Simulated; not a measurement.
# AlCu₃: a changed input and its effect

System: AlCu₃ (8 atoms in the cell).
Method of run A: DFT r2SCAN, scalar-relativistic, plane waves, PAW, no spin polarisation.

The structure derives from a Materials Project entry. Text and figures count atoms from 1; the logs count them from 0 in places.

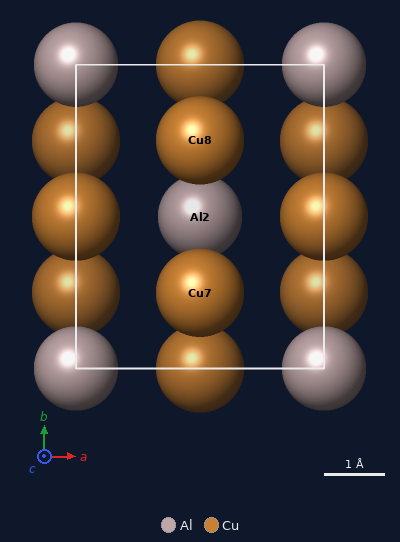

**Figure 1.** The input geometry (spheres-only view of the cell of the calculation, along the c axis; atoms are numbered from 1 in the order of the input).

### Input file, run A
```yaml
crystal:
  lattice:
    - [4.1881747667, 0.0, 0.0]
    - [0.0, 5.1299665431, 0.0]
    - [0.0, 0.0, 4.485072289]
  atoms:
    - { symbol: Al, position: [0.0, 0.0, 0.6644633989] }
    - { symbol: Al, position: [0.5, 0.5, 0.3355366011] }
    - { symbol: Cu, position: [0.0, 0.5, 0.6671697459] }
    - { symbol: Cu, position: [0.5, 0.0, 0.3328302541] }
    - { symbol: Cu, position: [0.0, 0.2509049982, 0.1638238795] }
    - { symbol: Cu, position: [0.0, 0.7490950018, 0.1638238795] }
    - { symbol: Cu, position: [0.5, 0.2490950018, 0.8361761205] }
    - { symbol: Cu, position: [0.5, 0.7509049982, 0.8361761205] }
basis:
  ecutwfc: 500
kpoints:
  mp_grid: { grid: [8, 8, 8] }
hamiltonian:
  xc: r2scan
scf:
  occupations: { method: gaussian, width: 0.1 }
output:
  forces: true
  stress: true
  eigenvalues: true
```

Command:
```bash
dft run input.yaml --threads 2 --pin off --max-ram 5120MiB --backend cpu --events-out ev --progress --plain --runs-dir out
```

Hardware: 2 threads of Intel Xeon @ 2.50GHz (Skylake/Cascade Lake), 189 GiB of memory available, shared host.

### Output, shortened to warnings, some set-up lines, iterations and results (run A)
```
Basis set: ecut = 500 eV, 2441 PW (Γ), exchange–correlation on 128×160×144 points (64 copies of the dense FFT grid, shifted against one another)
Symmetry: 8 space group operations
k-points: 125 of 512
Initial density: superposition of atomic densities (neutral atoms: chi_scale 0, normalization atom), corrected by the library's trained network
[...]
SCF iter   1: F=—  HF=-40869.981870 eV  |F-HF|=—  |Δ(HF+E_count)|=         —  Δρ=3.67e-2  dr2=7.89e-1  dr2_τ=1.56e-2  ethr=1.77e-3  ⟨swp⟩=5.1  Hψ=32427  notcnv=0  defer=111
SCF iter   2: F=—  HF=-40869.946183 eV  |F-HF|=—  |Δ(HF+E_count)|=   3.57e-2  Δρ=1.46e-2  dr2=8.60e-2  dr2_τ=6.76e-3  ethr=6.57e-4  ⟨swp⟩=2.0  Hψ=15346  notcnv=0  defer=657
SCF iter   3: F=—  HF=-40869.883465 eV  |F-HF|=—  |Δ(HF+E_count)|=   6.27e-2  Δρ=7.64e-3  dr2=4.94e-2  dr2_τ=2.12e-4  ethr=7.17e-5  ⟨swp⟩=2.0  Hψ=16241  notcnv=0  defer=657
SCF iter   4: F=—  HF=-40869.870935 eV  |F-HF|=—  |Δ(HF+E_count)|=   1.25e-2  Δρ=1.41e-3  dr2=2.49e-3  dr2_τ=3.79e-5  ethr=4.12e-5  ⟨swp⟩=1.2  Hψ=10477  notcnv=0  defer=657
SCF iter   5: F=—  HF=-40869.872928 eV  |F-HF|=—  |Δ(HF+E_count)|=   1.99e-3  Δρ=3.40e-3  dr2=7.31e-3  dr2_τ=3.78e-5  ethr=2.07e-6  ⟨swp⟩=2.0  Hψ=15383  notcnv=0  defer=657
SCF iter   6: F=—  HF=-40869.871538 eV  |F-HF|=—  |Δ(HF+E_count)|=   1.39e-3  Δρ=5.50e-4  dr2=3.33e-4  dr2_τ=3.03e-6  ethr=2.07e-6  ⟨swp⟩=2.0  Hψ=12639  notcnv=0  defer=657
SCF iter   7: F=—  HF=-40869.871451 eV  |F-HF|=—  |Δ(HF+E_count)|=   8.64e-5  Δρ=2.28e-4  dr2=3.66e-5  dr2_τ=1.77e-7  ethr=2.78e-7  ⟨swp⟩=2.0  Hψ=12858  notcnv=0  defer=657
SCF iter   8: F=—  HF=-40869.871451 eV  |F-HF|=—  |Δ(HF+E_count)|=   5.77e-7  Δρ=3.22e-5  dr2=5.34e-7  dr2_τ=9.49e-9  ethr=3.05e-8  ⟨swp⟩=2.0  Hψ=12659  notcnv=0  defer=657
SCF iter   9: F=-40869.871451 eV  HF=-40869.871451 eV  |F-HF|=2.01e-8  |Δ(HF+E_count)|=   3.09e-8  Δρ=6.61e-6  dr2=2.90e-8  dr2_τ=3.28e-10  ethr=8.33e-11  ⟨swp⟩=8.7  Hψ=39426 …
SCF 1 converged in 9 iterations: F = -40869.871451 eV  dr2 = 2.90e-8
SCF converged after 9 iterations
Free energy (F): -40869.871451 eV
Harris-Foulkes:  -40869.871451 eV  (|F-HF|=2.01e-8)
Internal energy: -40869.859673 eV  (E = F + TS)
E sigma→0 (E₀):  -40869.865562 eV
Entropy (-TS):   -0.011778 eV (-1.472 meV/atom)
Fermi energy:    15.258088 eV
--- Per-component energies (eV) ---
  E_band       = -2470.704902
  E_kinetic    = 1848.579766
  E_local      = -27930.543156  (includes V_loc(G=0)·N_el)
  E_nonlocal   = 2379.829022
  E_hartree    = 12464.220570
  E_xc         = -580.683650
  E_vxc        = -818.534379  (∫ρ·V_xc dr)
  E_paw        = -11005.611001  (= ΣΔE_a)
  E_vpaw       = -2936.288611  (= ΣTr[D̂ρ^β])
  E_aug_tail   = 0.000845  (compensation charges beyond the density's cutoff)
  E_vtau       = 57.795917  (kinetic-family band-sum trace: ∫τ·v_τ [+ j·A + Jᵃ·Aᵃ] dr)
  E_ewald      = -18043.725205
  E_core_change = -1.926864  (= ΣΔE_core)
  E_smearing   = -0.011778  (= −TS)
  E_closure    = -0.000000  (closes the sum)
  Σ components = -40869.871451   (vs F -40869.871451, Δ=0.00e0)
--- Forces (eV/Å), atoms counted from 1 ---
  atom   1  Al     0.00000000     0.00000000    -0.00041549
  atom   2  Al     0.00000000     0.00000000     0.00041549
  atom   3  Cu     0.00000000     0.00000000    -0.00046538
  atom   4  Cu     0.00000000     0.00000000     0.00046538
  atom   5  Cu     0.00000000    -0.00189968    -0.00119899
  atom   6  Cu     0.00000000     0.00189968    -0.00119899
  atom   7  Cu     0.00000000     0.00189968     0.00119899
  atom   8  Cu     0.00000000    -0.00189968     0.00119899
  max |Σ_I F_I| component: 8.67e-19 eV/Å
--- Stress (GPa, compression-positive) ---
       -0.012044       0.000000       0.000000
        0.000000       0.038220       0.000000
        0.000000       0.000000       0.006931
  P = ⅓ Tr σ = 0.0110 GPa (0.110 kbar)
```

The input of run B differs as follows (lines with − go, lines with + come):
```diff
-    - [4.1881747667, 0.0, 0.0]
-    - [0.0, 5.1299665431, 0.0]
-    - [0.0, 0.0, 4.485072289]
+    - [4.1044112714, 0.0, 0.0]
+    - [0.0, 5.0273672123, 0.0]
+    - [0.0, 0.0, 4.5732964945]
-    - { symbol: Al, position: [0.0, 0.0, 0.6644633989] }
-    - { symbol: Al, position: [0.5, 0.5, 0.3355366011] }
-    - { symbol: Cu, position: [0.0, 0.5, 0.6671697459] }
-    - { symbol: Cu, position: [0.5, 0.0, 0.3328302541] }
-    - { symbol: Cu, position: [0.0, 0.2509049982, 0.1638238795] }
-    - { symbol: Cu, position: [0.0, 0.7490950018, 0.1638238795] }
-    - { symbol: Cu, position: [0.5, 0.2490950018, 0.8361761205] }
-    - { symbol: Cu, position: [0.5, 0.7509049982, 0.8361761205] }
+    - { symbol: Al, position: [0.0, 0.0, 0.6584808419] }
+    - { symbol: Al, position: [0.5, 0.5, 0.3415191581] }
+    - { symbol: Cu, position: [0.0, 0.5, 0.6611998233] }
+    - { symbol: Cu, position: [0.5, 0.0, 0.3388001767] }
+    - { symbol: Cu, position: [0.0, 0.2511058678, 0.1579818948] }
+    - { symbol: Cu, position: [0.0, 0.7488941322, 0.1579818948] }
+    - { symbol: Cu, position: [0.5, 0.2488941322, 0.8420181052] }
+    - { symbol: Cu, position: [0.5, 0.7511058678, 0.8420181052] }
+  n_extra_bands: 4
```

Predict how the results change.

With the same functional and potentials, run B lies 7.5 meV per atom higher. The pressure goes from 0.01 to 3.44 GPa. The volume per atom goes from 12.05 to 11.80 Å³. The number of SCF iterations is the same. The plane waves at Γ go from 2441 to 2417.

### Output, shortened to warnings, some set-up lines, iterations and results (run B)
```
Basis set: ecut = 500 eV, 2417 PW (Γ), exchange–correlation on 120×160×144 points (64 copies of the dense FFT grid, shifted against one another)
Symmetry: 8 space group operations
k-points: 125 of 512
Initial density: superposition of atomic densities (neutral atoms: chi_scale 0, normalization atom), corrected by the library's trained network
[...]
SCF iter   1: F=—  HF=-40869.915049 eV  |F-HF|=—  |Δ(HF+E_count)|=         —  Δρ=3.61e-2  dr2=7.45e-1  dr2_τ=1.65e-2  ethr=1.77e-3  ⟨swp⟩=5.1  Hψ=27716  notcnv=0
SCF iter   2: F=—  HF=-40869.880427 eV  |F-HF|=—  |Δ(HF+E_count)|=   3.46e-2  Δρ=1.37e-2  dr2=7.37e-2  dr2_τ=6.37e-3  ethr=6.20e-4  ⟨swp⟩=2.0  Hψ=14601  notcnv=0  defer=32
SCF iter   3: F=—  HF=-40869.823436 eV  |F-HF|=—  |Δ(HF+E_count)|=   5.70e-2  Δρ=7.67e-3  dr2=4.86e-2  dr2_τ=2.08e-4  ethr=6.14e-5  ⟨swp⟩=2.0  Hψ=15702  notcnv=0  defer=32
SCF iter   4: F=—  HF=-40869.811372 eV  |F-HF|=—  |Δ(HF+E_count)|=   1.21e-2  Δρ=1.78e-3  dr2=3.20e-3  dr2_τ=4.26e-5  ethr=4.05e-5  ⟨swp⟩=1.2  Hψ=10136  notcnv=0  defer=32
SCF iter   5: F=—  HF=-40869.812347 eV  |F-HF|=—  |Δ(HF+E_count)|=   9.74e-4  Δρ=2.77e-3  dr2=4.69e-3  dr2_τ=2.89e-5  ethr=2.66e-6  ⟨swp⟩=2.0  Hψ=14898  notcnv=0  defer=32
SCF iter   6: F=—  HF=-40869.811726 eV  |F-HF|=—  |Δ(HF+E_count)|=   6.21e-4  Δρ=5.18e-4  dr2=3.17e-4  dr2_τ=2.49e-6  ethr=2.66e-6  ⟨swp⟩=2.0  Hψ=11995  notcnv=0  defer=32
SCF iter   7: F=—  HF=-40869.811629 eV  |F-HF|=—  |Δ(HF+E_count)|=   9.69e-5  Δρ=2.16e-4  dr2=2.95e-5  dr2_τ=2.38e-7  ethr=2.64e-7  ⟨swp⟩=2.0  Hψ=12530  notcnv=0  defer=32
SCF iter   8: F=—  HF=-40869.811627 eV  |F-HF|=—  |Δ(HF+E_count)|=   2.79e-6  Δρ=3.15e-5  dr2=4.93e-7  dr2_τ=1.21e-8  ethr=2.46e-8  ⟨swp⟩=2.0  Hψ=12470  notcnv=0  defer=32
SCF iter   9: F=-40869.811627 eV  HF=-40869.811627 eV  |F-HF|=7.28e-8  |Δ(HF+E_count)|=   3.43e-8  Δρ=1.12e-5  dr2=8.41e-8  dr2_τ=5.18e-10  ethr=8.33e-11  ⟨swp⟩=5.6  Hψ=32554 …
SCF 1 converged in 9 iterations: F = -40869.811627 eV  dr2 = 8.41e-8
SCF converged after 9 iterations
Free energy (F): -40869.811627 eV
Harris-Foulkes:  -40869.811627 eV  (|F-HF|=7.28e-8)
Internal energy: -40869.800445 eV  (E = F + TS)
E sigma→0 (E₀):  -40869.806036 eV
Entropy (-TS):   -0.011182 eV (-1.398 meV/atom)
Fermi energy:    15.656994 eV
--- Per-component energies (eV) ---
  E_band       = -2430.552297
  E_kinetic    = 1851.060921
  E_local      = -27751.643255  (includes V_loc(G=0)·N_el)
  E_nonlocal   = 2378.461353
  E_hartree    = 12393.798039
  E_xc         = -582.290565
  E_vxc        = -820.969452  (∫ρ·V_xc dr)
  E_paw        = -11003.963255  (= ΣΔE_a)
  E_vpaw       = -2933.078871  (= ΣTr[D̂ρ^β])
  E_aug_tail   = 0.000874  (compensation charges beyond the density's cutoff)
  E_vtau       = 58.004471  (kinetic-family band-sum trace: ∫τ·v_τ [+ j·A + Jᵃ·Aᵃ] dr)
  E_ewald      = -18153.297691
  E_core_change = -1.926864  (= ΣΔE_core)
  E_smearing   = -0.011182  (= −TS)
  E_closure    = 0.000000  (closes the sum)
  Σ components = -40869.811627   (vs F -40869.811627, Δ=0.00e0)
--- Forces (eV/Å), atoms counted from 1 ---
  atom   1  Al     0.00000000     0.00000000     0.00003518
  atom   2  Al     0.00000000     0.00000000    -0.00003518
  atom   3  Cu     0.00000000     0.00000000    -0.00010971
  atom   4  Cu     0.00000000     0.00000000     0.00010971
  atom   5  Cu     0.00000000    -0.00014351    -0.00001040
  atom   6  Cu     0.00000000     0.00014351    -0.00001040
  atom   7  Cu     0.00000000     0.00014351     0.00001040
  atom   8  Cu     0.00000000    -0.00014351     0.00001040
  max |Σ_I F_I| component: 8.67e-18 eV/Å
--- Stress (GPa, compression-positive) ---
        6.059408       0.000000       0.000000
        0.000000       4.242795       0.000000
        0.000000       0.000000       0.003409
  P = ⅓ Tr σ = 3.4352 GPa (34.352 kbar)
```

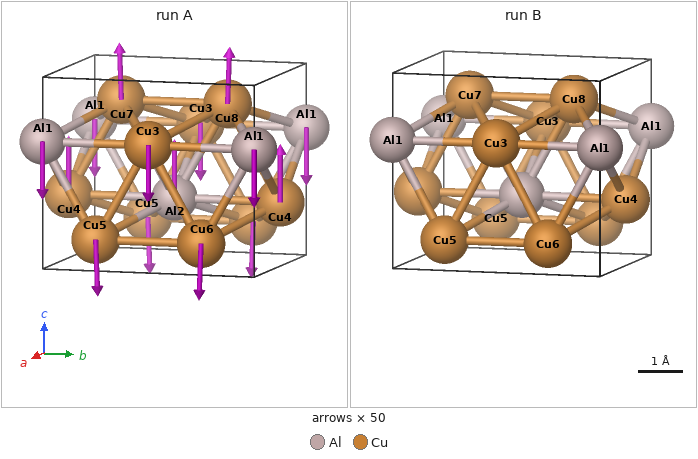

**Figure 2.** The two input geometries at one scale (ball-and-stick view of the cell of the calculation, seen slightly off an axis). The pink arrows on the first give the shifts of the atoms relative to the cell, with their mean removed, magnified 50 times. The largest moves relative to the cell, 0.027 Å, are those of Al1, Al2, Cu3 and Cu4. Largest moves by element: Al 0.027 Å, Cu 0.027 Å. (The mean shift of all atoms is removed.) Cell: a 4.188 → 4.104 Å (−2.0 %), b 5.130 → 5.027 Å (−2.0 %), c 4.485 → 4.573 Å (+2.0 %). Volume −2.1 %. Among the contacts that change: Cu5–Cu6 2.556 → 2.503 Å, Al1–Cu3 2.565 → 2.514 Å, Al1–Cu4 2.569 → 2.520 Å, Cu5–Cu7 2.558 → 2.510 Å.

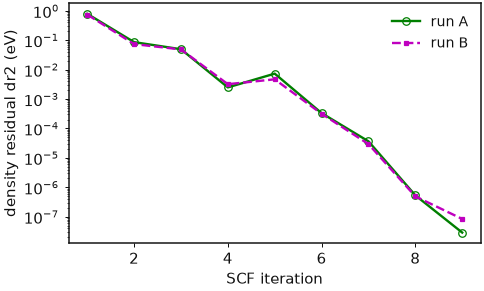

**Figure 3.** Convergence of the two runs: density residual dr2 against the SCF iteration. Run A takes 9 iterations in all, and run B takes 9.

### The two runs side by side

| quantity | run A | run B |
| --- | --- | --- |
| outcome | converged | converged |
| free energy per atom (eV) | −5108.7339 | −5108.7265 |
| energy per atom, smearing taken to zero (eV) | −5108.7332 | −5108.7258 |
| gap on the mesh (eV) | 0.00 | 0.00 |
| pressure (GPa) | 0.01 | 3.44 |
| volume per atom (Å³) | 12.05 | 11.80 |
| largest force (eV/Å) | 0.002 | 0.000 |
| SCF iterations | 9 | 9 |
| irreducible k-points | 125 | 125 |
| plane waves at Γ | 2441 | 2417 |
| wall time (shared host) | 2.2 min | 1.7 min |
